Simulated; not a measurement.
Input

```
crystal:
  lattice:
    - [4.8271903445, 4.8271903445, -6.4763045098]
    - [-4.8271903445, 4.8271903445, 6.4763045098]
    - [4.8271903445, -4.8271903445, 6.4763045098]
  atoms:
    - { symbol: Sn, position: [0.5, 0.375, 0.375], spin: 0.25 }
    - { symbol: Sn, position: [0.5, 0.625, 0.625] }
    - { symbol: Sn, position: [0.5, 0.875, 0.875] }
    - { symbol: Sn, position: [0.5, 0.125, 0.125] }
    - { symbol: Sn, position: [0.0, 0.875, 0.375] }
    - { symbol: Sn, position: [0.0, 0.125, 0.625] }
    - { symbol: Sn, position: [0.0, 0.375, 0.875] }
    - { symbol: Sn, position: [0.0, 0.625, 0.125] }
    - { symbol: Sn, position: [0.0, 0.0, 0.0] }
    - { symbol: Sn, position: [0.0, 0.25, 0.25] }
    - { symbol: Sn, position: [0.0, 0.5, 0.5] }
    - { symbol: Sn, position: [0.0, 0.75, 0.75] }
    - { symbol: Sn, position: [0.5, 0.5, 0.0], spin: 0.25 }
    - { symbol: Sn, position: [0.5, 0.75, 0.25], spin: 0.25 }
    - { symbol: Sn, position: [0.5, 0.0, 0.5] }
    - { symbol: Sn, position: [0.5, 0.25, 0.75] }
    - { symbol: F, position: [0.5, 0.5282882616, 0.2217117384], spin: 0.25 }
    - { symbol: O, position: [0.5, 0.7782882616, 0.4717117384] }
    - { symbol: O, position: [0.5, 0.0282882616, 0.7217117384] }
    - { symbol: O, position: [0.5, 0.2782882616, 0.9717117384] }
    - { symbol: O, position: [0.0, 0.0282882616, 0.2217117384] }
    - { symbol: O, position: [0.0, 0.2782882616, 0.4717117384] }
    - { symbol: O, position: [0.0, 0.5282882616, 0.7217117384] }
    - { symbol: O, position: [0.0, 0.7782882616, 0.9717117384] }
    - { symbol: O, position: [0.5, 0.2217117384, 0.5282882616] }
    - { symbol: O, position: [0.5, 0.4717117384, 0.7782882616] }
    - { symbol: O, position: [0.5, 0.7217117384, 0.0282882616] }
    - { symbol: O, position: [0.5, 0.9717117384, 0.2782882616] }
    - { symbol: O, position: [0.0, 0.7217117384, 0.5282882616] }
    - { symbol: O, position: [0.0, 0.9717117384, 0.7782882616] }
    - { symbol: O, position: [0.0, 0.2217117384, 0.0282882616] }
    - { symbol: O, position: [0.0, 0.4717117384, 0.2782882616] }
    - { symbol: O, position: [0.3065765231, 0.1532882616, 0.1532882616] }
    - { symbol: O, position: [0.3065765231, 0.4032882616, 0.4032882616] }
    - { symbol: O, position: [0.3065765231, 0.6532882616, 0.6532882616] }
    - { symbol: O, position: [0.3065765231, 0.9032882616, 0.9032882616] }
    - { symbol: O, position: [0.8065765231, 0.6532882616, 0.1532882616] }
    - { symbol: O, position: [0.8065765231, 0.9032882616, 0.4032882616] }
    - { symbol: O, position: [0.8065765231, 0.1532882616, 0.6532882616] }
    - { symbol: O, position: [0.8065765231, 0.4032882616, 0.9032882616] }
    - { symbol: O, position: [0.6934234769, 0.3467117384, 0.3467117384] }
    - { symbol: O, position: [0.6934234769, 0.5967117384, 0.5967117384] }
    - { symbol: O, position: [0.6934234769, 0.8467117384, 0.8467117384] }
    - { symbol: O, position: [0.6934234769, 0.0967117384, 0.0967117384] }
    - { symbol: O, position: [0.1934234769, 0.8467117384, 0.3467117384] }
    - { symbol: O, position: [0.1934234769, 0.0967117384, 0.5967117384] }
    - { symbol: O, position: [0.1934234769, 0.3467117384, 0.8467117384] }
    - { symbol: O, position: [0.1934234769, 0.5967117384, 0.0967117384] }
  host:
    lattice:
      - [4.8271903445, 0.0, 0.0]
      - [0.0, 4.8271903445, 0.0]
      - [0.0, 0.0, 3.2381522549]
    atoms:
      - { symbol: Sn, position: [0.5, 0.5, 0.5] }
      - { symbol: Sn, position: [0.0, 0.0, 0.0] }
      - { symbol: O, position: [0.1934234769, 0.8065765231, 0.5] }
      - { symbol: O, position: [0.8065765231, 0.1934234769, 0.5] }
      - { symbol: O, position: [0.3065765231, 0.3065765231, 0.0] }
      - { symbol: O, position: [0.6934234769, 0.6934234769, 0.0] }
basis:
  ecutwfc: 420
  xc_grid: 2
kpoints:
  mp_grid: { grid: [2, 2, 2], shift: [0.5, 0.5, 0.5] }
hamiltonian:
  xc: pbe
scf:
  occupations: { method: gaussian, width: 0.01 }
output:
  forces: true
  stress: false
  eigenvalues: true
  populations: true
  charged_corrections:
    defect_position: [0.5, 0.52828826, 0.22171174]
    epsilon: [[14.0248, 0.0, 0.0], [0.0, 14.0248, 0.0], [0.0, 0.0, 10.8937]]
  write_density: true
  write_potential: true
  elf: true
  volumetric_format: npy
magnetization:
  spin_polarized: true
relax:
  adjacent_minimum: "off"
  f_tol: 0.025
  max_steps: 45
```

Run with:

```sh
dft run input.yaml --threads 4 --pin off --max-ram 6144MiB --backend cpu --events-out ev --progress --plain --runs-dir out
```

The fields are those of the relaxed geometry.

Spin-polarised.

Method: DFT PBE, scalar-relativistic, plane waves, PAW.

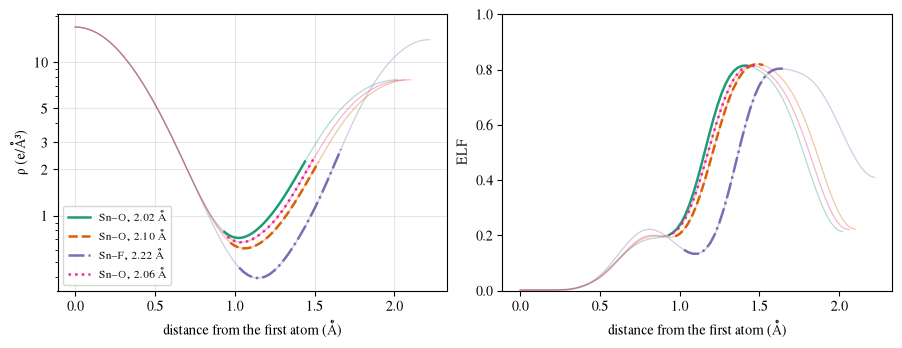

Sn16O31F (cell with a defect). Valence charge density (pseudo) and electron localisation function along straight lines between neighbouring atoms. Thin, pale parts lie inside the atomic spheres.

The density is the valence pseudo-density of a PAW calculation; it isn't the true density close to the nuclei.

Compare the contacts.

Sn–O (2.02 Å): ρ at the midpoint is about 0.72 e/Å³; the ELF peaks at about 0.80 in the valence shell of O, 0.6 Å from its nucleus, and is about 0.25 at the midpoint (no localised pair shows between them).
Sn–O (2.10 Å): ρ at the midpoint is about 0.61 e/Å³; the ELF peaks at about 0.80 in the valence shell of O, 0.6 Å from its nucleus, and is about 0.25 at the midpoint (no localised pair shows between them).
Sn–F (2.22 Å): ρ at the midpoint is about 0.4 e/Å³; the ELF peaks at about 0.80 in the valence shell of F, 0.6 Å from its nucleus, and drops to about 0.15 between the two atoms; no shared electron pair shows on this line.
Sn–O (2.06 Å): ρ is about 0.67 e/Å³ halfway; the ELF peaks at about 0.80 in the valence shell of O, 0.6 Å from its nucleus, and is about 0.25 at the midpoint (no shared electron pair shows on this line).

Run time: a run of the PBE relaxation behind this (48 atoms in its input) took 11 min (wall time) on 4 threads of Arm Neoverse N1, with a peak memory of 3.3 GiB. The machine was shared with other jobs. The program was a development build.
